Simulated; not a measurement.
Input

```
crystal:
  lattice:
    - [2.0582417891, 1.0824083404, 6.4854579045]
    - [-2.1041056763, 1.1618469233, 6.4854579045]
    - [0.0458638872, -2.2442552638, 6.4854579045]
  atoms:
    - { symbol: Al, position: [0.9997302793, 0.9997302793, 0.9997302793] }
    - { symbol: Ga, position: [0.5001818167, 0.5001818167, 0.5001818167] }
    - { symbol: As, position: [0.125065626, 0.125065626, 0.125065626] }
    - { symbol: As, position: [0.625023278, 0.625023278, 0.625023278] }
basis:
  ecutwfc: 420
kpoints:
  mp_grid: { grid: [9, 9, 9] }
hamiltonian:
  xc: lda
scf:
  occupations: { method: gaussian, width: 0.05 }
output:
  forces: true
  stress: true
  eigenvalues: true
  write_density: true
  write_potential: true
  elf: true
  volumetric_format: npy
```

Run with:

```sh
dft run input.yaml --threads 1 --pin off --max-ram 2048MiB --backend cpu --events-out ev --progress --plain --runs-dir out
```

Below, planes, directions and counts refer to the conventional cell (a = 3.89 Å, b = 4.03 Å, c = 6.86 Å, α = 73.73°, β = 73.96°, γ = 63.43°).

Space group P1; a structure from a database of computed crystals, not necessarily the ambient phase; changed on purpose from its base cell (engineering shear strain xy -0.0800, equal normal strain along x and y +0.0133); not relaxed (largest force 0.5 eV/Å).

These are results of an electronic-structure code, DFT LDA, scalar-relativistic, plane waves, PAW, not measurements.

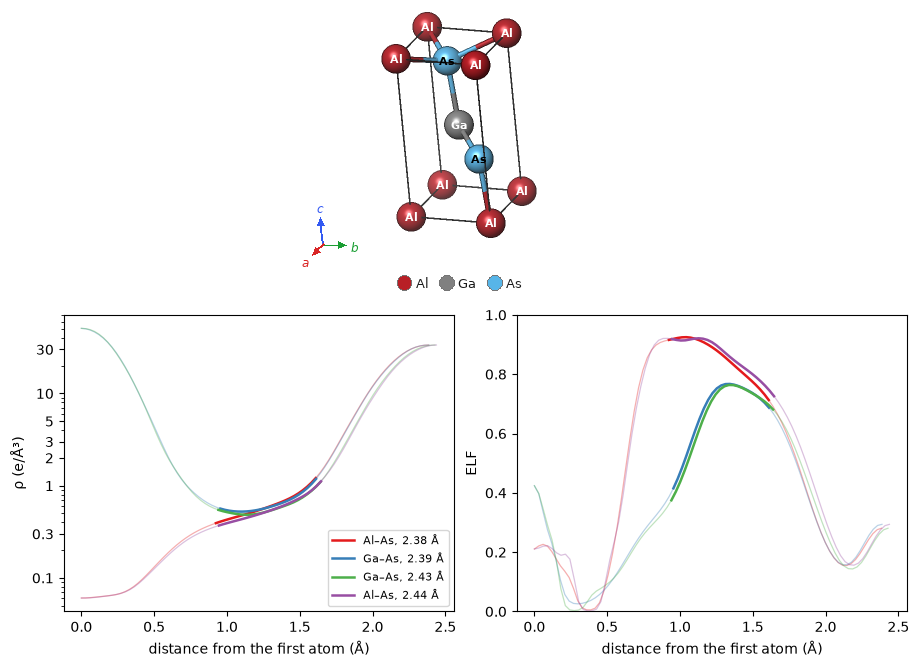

AlGaAs$_{2}$. Valence pseudo-density and electron localisation function along straight lines between neighbouring atoms. Thin, pale parts lie inside the atomic spheres. The structure is drawn too.

Core electrons are frozen (PAW), and the valence fields are smoothed inside the atomic spheres.

**Compare the contacts.**

Al–As (2.38 Å): ρ at the midpoint is about 0.53 e/Å³; the ELF peaks at about 0.90 between the atoms, as expected for a shared electron pair.
Ga–As (2.39 Å): ρ at the midpoint is about 0.54 e/Å³; the ELF peaks at about 0.75 between the atoms: localised, covalent bonding.
Ga–As (2.43 Å): ρ at the midpoint is about 0.5 e/Å³; the ELF peaks at about 0.75 between the atoms; localised, covalent bonding.
Al–As (2.44 Å): ρ is about 0.49 e/Å³ halfway; the ELF peaks at about 0.90 between the atoms, as expected for localised, covalent bonding.

Run time: the LDA single point behind this (4 atoms in its input) took 53 s on one thread of Intel Xeon 6975P-C (Granite Rapids), with a peak memory of 0.93 GiB. The host was shared, and the program was a development build.
